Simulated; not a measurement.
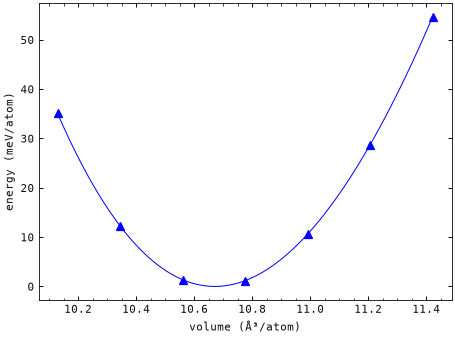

The figure shows the energy against volume.

Method: plane-wave DFT, no spin polarisation; energies at scaled volumes of the given cell, shape and fractions fixed, counted from the fit's minimum, third-order Birch-Murnaghan fit. Level: HSE06.

> For which of these solids was it computed?
A. TaN, P-6m2 (No. 187)
B. Ge, Cmmm (No. 65)
C. CuAu, P4/mmm (No. 123)
D. Sn, Immm (No. 71)

A, TaN: energy from 1.18 meV/atom to 54.64 meV/atom, V0 10.67 Å³/atom, B0 373 GPa. The others give: Sn, energy from 0.30 meV/atom to 31.16 meV/atom, V0 27.76 Å³/atom, B0 46.9 GPa; Ge, energy from 0.01 meV/atom to 43.47 meV/atom, V0 18.81 Å³/atom, B0 80.2 GPa; CuAu, energy from 0.01 meV/atom to 45.21 meV/atom, V0 14.83 Å³/atom, B0 136 GPa.

For CuAu, limits of the calculation: coarse k mesh; spin-orbit coupling left out, heavy elements; the atomic fractions, and in a volume scan the shape, are frozen while scaling, which makes layered, chain and framework solids too stiff.

For Ge, limits of the calculation: coarse k mesh; the atomic fractions, and in a volume scan the shape, are frozen while scaling, which makes layered, chain and framework solids too stiff.

For Sn, limits of the calculation: coarse k mesh; the atomic fractions, and in a volume scan the shape, are frozen while scaling, which makes layered, chain and framework solids too stiff.

For TaN, limits of the calculation: the atomic fractions, and in a volume scan the shape, are frozen while scaling, which makes layered, chain and framework solids too stiff.

Time and hardware: 4 timed runs behind this (HSE06 equation of state) took 60 s to 3 min of wall time each, on 2 threads of AMD EPYC 7R13 (Zen 3). The hosts were shared, so the times are rough. The program was a development build.
